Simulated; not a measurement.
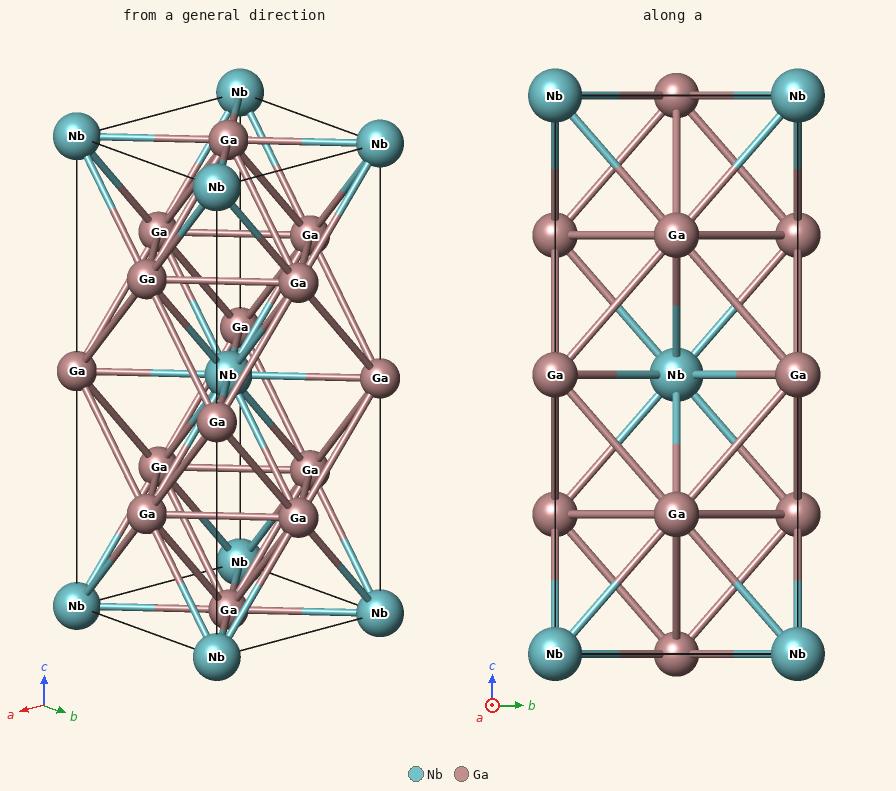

Ball-and-stick representation of a periodic structure, projected from a general direction and along the a axis. The conventional unit cell is outlined; an atom on or near a face, edge or corner is repeated at each equivalent position.

Unit-cell dimensions: a = 3.795 Å, b = 3.795 Å, c = 8.731 Å, α = 90.00°, β = 90.00°, γ = 90.00°.

Sticks mark Ga–Ga up to 2.98 Å, Ga–Nb up to 3.07 Å (cut-off distances).

What is the chemical formula?

NbGa3. The cell holds 2 Nb, 6 Ga, counting shared atoms by their share.

Give the crystal system and centring.

Body-centred tetragonal.

Determine the space group.

I4/mmm (No. 139), with Nb on 2a, Ga on 2b and Ga on 4d.

What is the topology of the bonding, in broad terms?

The bonds build a three-dimensional framework.

Source of the structure: a structure listed in the Materials Project. Earlier steps of the study may have refined or changed the cell and positions. It was the input of a calculation with the program.

At this level of theory the cell isn't at rest (stretched, at -6 GPa), so its distances can differ from those at equilibrium, the more so the softer the solid.

Run time: the run behind this (4 atoms in its input) took 2.2 min on one thread (processor not recorded). The command was `dft run input.yaml --threads 1 --pin off --max-ram 4096MiB --backend cpu --events-out ev --progress --plain --runs-dir out`. The program was a development build.
